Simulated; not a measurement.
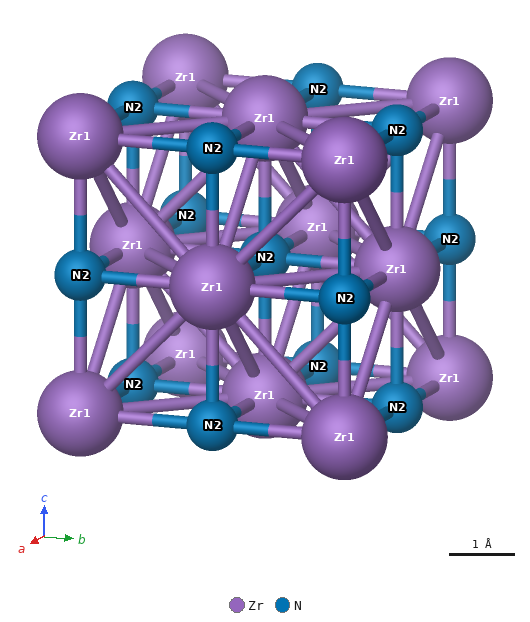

The input geometry (ball-and-stick view of the cell 4 times as large as that of the calculation, set on its symmetry axes, seen slightly off an axis; atoms are numbered from 1 in the order of the input). Near neighbours in the crystal (not all of them lie inside the picture): Zr has 6 N at 2.22 Å and 12 Zr at 3.13 Å; N has 6 Zr at 2.22 Å.

## ZrN: phonon calculation

System: ZrN (Fm-3m, 2 atoms in the cell).
Method: DFT LDA, scalar-relativistic, plane waves, PAW, no spin polarisation.

The structure derives from an entry of the Crystallography Open Database. It belongs to a series of runs on one base structure; here: zone-centre phonons at 20 GPa. Figures and captions count atoms from 1; the log counts them from 0 in places.

The input:
```yaml
crystal:
  lattice:
    - [0.0, 2.2164806044, 2.2164806044]
    - [2.2164806044, 0.0, 2.2164806044]
    - [2.2164806044, 2.2164806044, 0.0]
  atoms:
    - { symbol: Zr, position: [0.0, 0.0, 0.0] }
    - { symbol: "N", position: [0.5, 0.5, 0.5] }
basis:
  ecutwfc: 420
kpoints:
  mp_grid: { grid: [16, 16, 16] }
hamiltonian:
  xc: lda
scf:
  occupations: { method: fermi_dirac, width: 0.15 }
output:
  eigenvalues: true
phonons:
  method: dfpt
  eigenvectors: true
```

Run as:
```bash
dft run input.yaml --threads 1 --pin off --max-ram 3072MiB --backend cpu --events-out ev --progress --plain --runs-dir out
```

The program's output:
```
Engine: dft, x86_64-unknown-linux-gnu
Pseudopotentials: kind: paw
Pseudopotential: Zr, paw, valence charge 12, recommended cutoff 420 eV (normal), Zr.paw
Pseudopotential: N, paw, valence charge 5, recommended cutoff 420 eV (normal), N.paw
Functional definition: SPW92
  exchange = slater_x
  correlation = pw_c
Crystal: 2 atoms, lattice volume = 21.778 Å³
Basis set: ecut = 420 eV, 411 PW (Γ), exchange–correlation on 48×48×48 points (8 copies of the dense FFT grid, shifted against one another)
Bands: 13, of which v1, the nominal top of the filled ones, is band 9 counted from 1 (8 counted from 0)
Symmetry: 48 space group operations
k-points: 349 of 4096 (irreducible under 8 space group operations, time reversal used)
Non-local potential: Zr, projectors of the file, l = 0: 3, l = 1: 2, l = 2: 2, l = 3: 2
Non-local potential: N, projectors of the file, l = 0: 2, l = 1: 2, l = 2: 1
PAW form: soft (Blöchl's): semilocal exchange-correlation on the pseudo side does not see the compensation charge
PAW frozen core: Zr, regenerated for the run's functional, and the local potential with it (the file was generated under x = pbe(κ = 0.804, μ = 0.2195149727645171), c = pbe(β = 0.06672455060314922))
PAW frozen core: N, regenerated for the run's functional, and the local potential with it (the file was generated under x = pbe(κ = 0.804, μ = 0.2195149727645171), c = pbe(β = 0.06672455060314922))
PAW one-centre angular grid: Zr, 590 points (default); XC on 64 Gauss nodes
PAW one-centre angular grid: N, 110 points (default); XC on 64 Gauss nodes
Initial density: superposition of atomic densities (neutral atoms: chi_scale 0, normalization atom), corrected by the library's trained network
Initial wavefunctions: pseudopotential atomic-orbital guess
Functional: x = slater, c = lda
SCF iter   1: F=—  HF=-4455.288745 eV  |F-HF|=—  |Δ(HF+E_count)|=         —  Δρ=9.87e-3  dr2=2.13e-2  ethr=1.77e-3  ⟨swp⟩=5.0  Hψ=22173  notcnv=0
preconditioner: auto → none  [metal: Δε(μ)=0.019 eV  Ē_g=19.405 eV  σ=0.150 eV  W_gap=0.03  n_scr=8 (ndim 8)  ℏωp=30.8 eV  f_vac=0.000  D(μ)=0.58/eV (n_scr^D=0)  sad-step TF]
SCF iter   2: F=—  HF=-4455.286048 eV  |F-HF|=—  |Δ(HF+E_count)|=   2.70e-3  Δρ=6.34e-3  dr2=9.76e-3  ethr=1.25e-4  ⟨swp⟩=1.0  Hψ=7329  notcnv=0
SCF iter   3: F=—  HF=-4455.283850 eV  |F-HF|=—  |Δ(HF+E_count)|=   2.20e-3  Δρ=8.62e-4  dr2=6.88e-5  ethr=5.74e-5  ⟨swp⟩=2.3  Hψ=5718  notcnv=0
SCF iter   4: F=—  HF=-4455.283822 eV  |F-HF|=—  |Δ(HF+E_count)|=   2.81e-5  Δρ=1.37e-4  dr2=3.61e-6  ethr=4.05e-7  ⟨swp⟩=2.1  Hψ=7454  notcnv=0
SCF iter   5: F=—  HF=-4455.283821 eV  |F-HF|=—  |Δ(HF+E_count)|=   1.02e-6  Δρ=2.20e-5  dr2=5.56e-8  ethr=2.13e-8  ⟨swp⟩=2.0  Hψ=7186  notcnv=0
SCF iter   6: F=—  HF=-4455.283821 eV  |F-HF|=—  |Δ(HF+E_count)|=   3.05e-7  Δρ=1.73e-6  dr2=2.02e-10  ethr=3.27e-10  ⟨swp⟩=2.2  Hψ=7509  notcnv=0
SCF iter   7: F=-4455.283821 eV  HF=-4455.283821 eV  |F-HF|=9.09e-13  |Δ(HF+E_count)|=  6.28e-11  Δρ=1.11e-7  dr2=1.27e-12  ethr=1.00e-12  ⟨swp⟩=5.9  Hψ=18842  notcnv=0
SCF 1 converged in 7 iterations: F = -4455.283821 eV  dr2 = 1.27e-12
  greatest PAW one-centre occupation: 0.997 electrons in one spin orbital (limit 2), on the Zr atom at site 0 (counted from 0), in its partial waves of l = 0
```

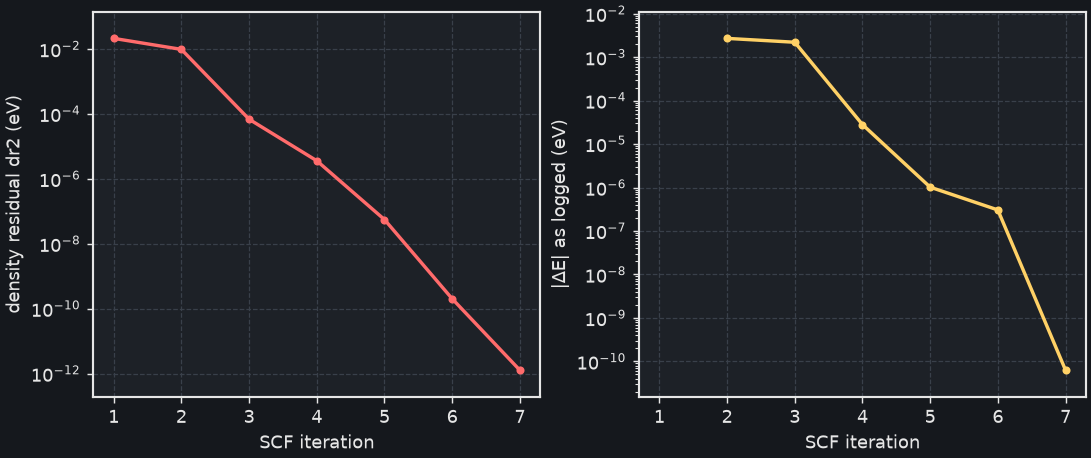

Convergence of the self-consistent field: density residual dr2 and size of the energy change against the SCF iteration. The residual falls at every step.

```
DFPT response loops at Γ: preconditioner auto → Kerker (q_TF=auto, 2.618 Å⁻¹) (partly filled bands, converged f_vac=0.000); β = 1.00, the filter's whole step (`scf.mixing.beta` (0.50) is not read by the response loops under this deck's `scf.mixing.preconditioner`; to damp them name `kerker` or `kerker_dos`, under which they read `scf.mixing.beta`, and type it under 1.00, their step now; both keys bind the ground state too); Broyden in place of MSR1
SCF converged after 7 iterations
Free energy (F): -4455.283821 eV
Harris-Foulkes:  -4455.283821 eV  (|F-HF|=9.09e-13)
Internal energy: -4455.241203 eV  (E = F + TS)
E sigma→0 (E₀):  -4455.262512 eV
Entropy (-TS):   -0.042617 eV (-21.309 meV/atom)
Fermi energy:    19.312641 eV
--- Per-component energies (eV) ---
  E_band       = 3.111109
  E_kinetic    = 475.102280
  E_local      = -569.489530  (includes V_loc(G=0)·N_el)
  E_nonlocal   = 129.082872
  E_hartree    = 172.206766
  E_xc         = -224.704979
  E_vxc        = -272.833865  (∫ρ·V_xc dr)
  E_paw        = -2967.037401  (= ΣΔE_a)
  E_vpaw       = -103.164311  (= ΣTr[D̂ρ^β])
  E_aug_tail   = 0.000116  (compensation charges beyond the density's cutoff)
  E_ewald      = -1470.851773
  E_core_change = 0.450445  (= ΣΔE_core)
  E_smearing   = -0.042617  (= −TS)
  E_closure    = 0.000000  (closes the sum)
  Σ components = -4455.283821   (vs F -4455.283821, Δ=0.00e0)
--- Band table (eV; the first three rows and the last of 349) ---
  k-point 0: bands = ["-29.8459", "-7.3847", "-7.3847", "-7.3847", "2.8453", "16.5506", "16.5506", "16.5506", "18.8401", "18.8401", "18.8401", "21.1167", "21.1167"]
  k-point 1: bands = ["-29.8376", "-7.4594", "-7.3896", "-7.3896", "2.9505", "16.1836", "16.2771", "16.2771", "18.9792", "18.9792", "18.9858", "21.4584", "21.4584"]
  k-point 2: bands = ["-29.8136", "-7.6657", "-7.4034", "-7.4034", "3.2464", "15.3502", "15.6656", "15.6656", "19.2666", "19.3357", "19.3357", "22.3243", "22.3243"]
  k-point 348: bands = ["-29.5470", "-8.3137", "-8.3137", "-8.0007", "4.1024", "13.4912", "14.5220", "14.5220", "20.4613", "20.4613", "24.6173", "24.9603", "26.1555"]
--- Phonons (Γ-DFPT): 2 representative perturbations + reference, on 349 of 4096 k-points (Σ response iterations 6) ---
  k mesh reduced under 8 symmetry operations, with k and −k counted as one. Each operation leaves every solved perturbation unchanged. A smaller set is not used because it would not reduce the number of displacements times k-points to solve
  ASR residual: 4.284e-4 → 0.000e0 eV/Å²; symmetrization residual: 7.960e-7 eV/Å²
  ASR residual per site (eV/Å²): 4.28e-4 9.93e-5
  Γ frequencies (cm⁻¹): 0.00 0.00 0.00 573.30 573.30 573.30
  non-analytic LO–TO correction: not included (Born effective charges unavailable; polar crystals: no LO–TO splitting at Γ)
```

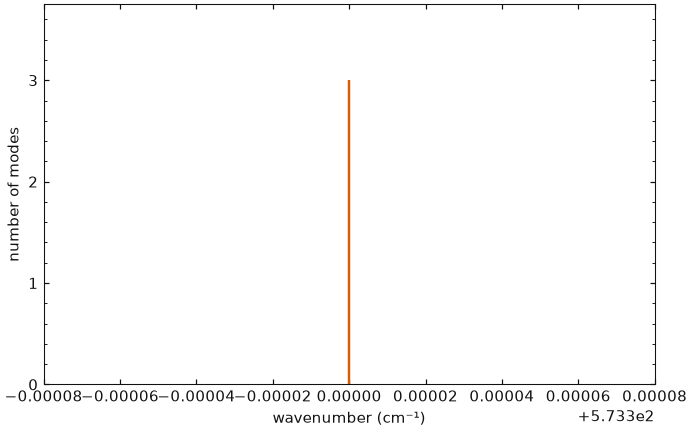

Optical phonons at the zone centre (no LO–TO term); neighbouring modes closer than 3 cm⁻¹ are counted in one stick. 3 modes from 573 to 573 cm⁻¹, none imaginary.

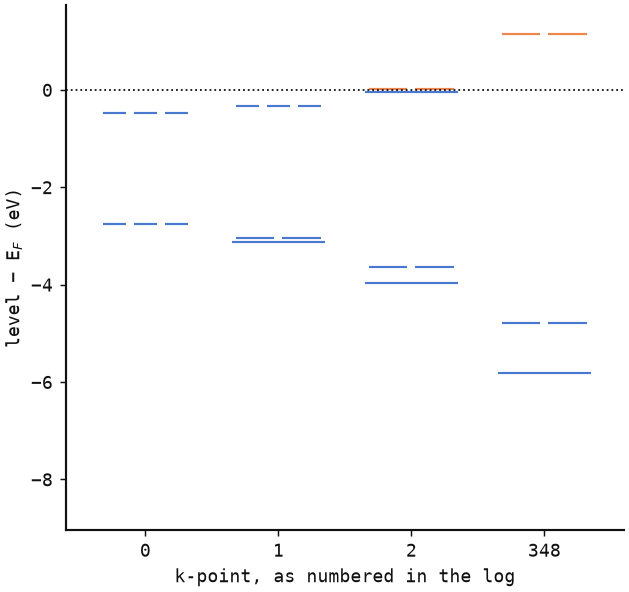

Kohn–Sham levels near the Fermi level (dotted) at the few k-points that the log prints; levels within 0.02 eV of each other stand side by side. The system is metallic on the full mesh.

Summary:

```csv
quantity,value
outcome,converged
space group (tolerance 0.01 Å),Fm-3m (225)
electrons treated,17
free energy,−4455.2838 eV
Fermi energy,19.313 eV
gap on the k-point mesh,none (metallic)
hardware,"1 thread of Intel Xeon @ 2.50GHz (Skylake/Cascade Lake), 12 GiB of memory available, shared host"
wall time,44 s
peak memory,0.68 GiB
```

Results are sensitive to the k-point mesh. The cell holds an odd number of electrons but the run has no spin polarisation.
